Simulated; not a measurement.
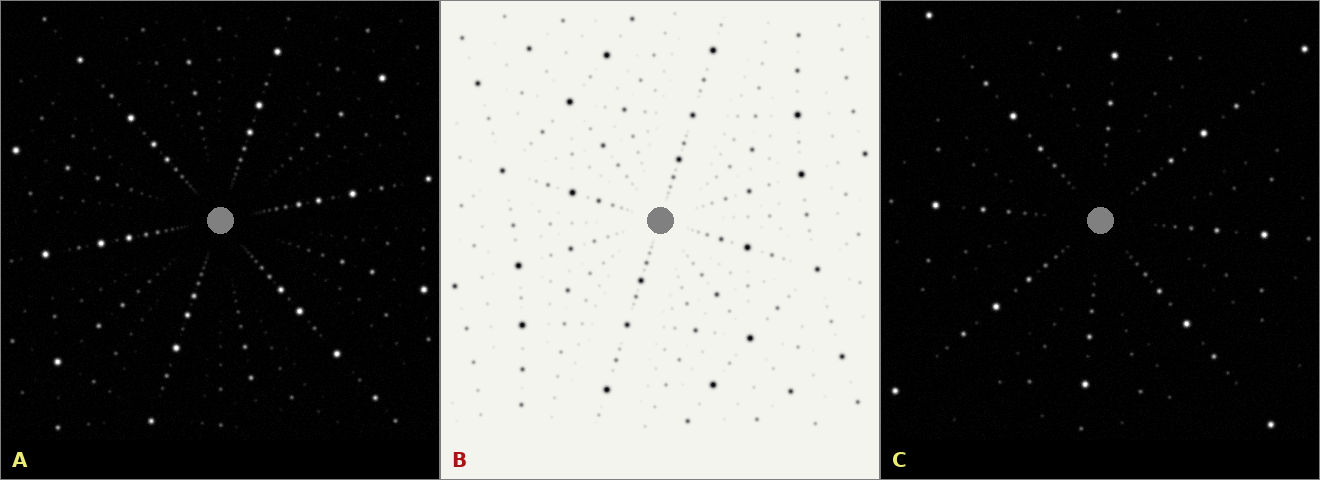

Simulated back-reflection Laue patterns (white X-rays, 0.45 to 2.2 Å, flat plate covering ±45° about the beam, kinematic intensities, seen from the source). Crystal: ErS, space group Fm-3m (No. 225), a = 5.442 Å. Structure: the input geometry of an electronic-structure calculation (not necessarily at equilibrium).

```tsv
atom	site	symmetry	x	y	z
Er	4a	m-3m	0.0000	0.0000	0.0000
S	4b	m-3m	0.5000	0.0000	0.0000
```

The directions [001], [110], [111] point towards the source, in some order. Which is which?

A: [111], symmetry 3m (a threefold axis with three mirror lines). B: [110], symmetry 2mm (a twofold axis with two mirror lines). C: [001], symmetry 4mm (a fourfold axis with mirror lines). The Laue class is m-3m.

Cost: the calculation behind this (2 atoms in its input) took 8.8 s (wall time) on 2 threads of Arm Neoverse V1, with a peak memory of 0.44 GiB. The host was shared with other jobs. The program was a development build.
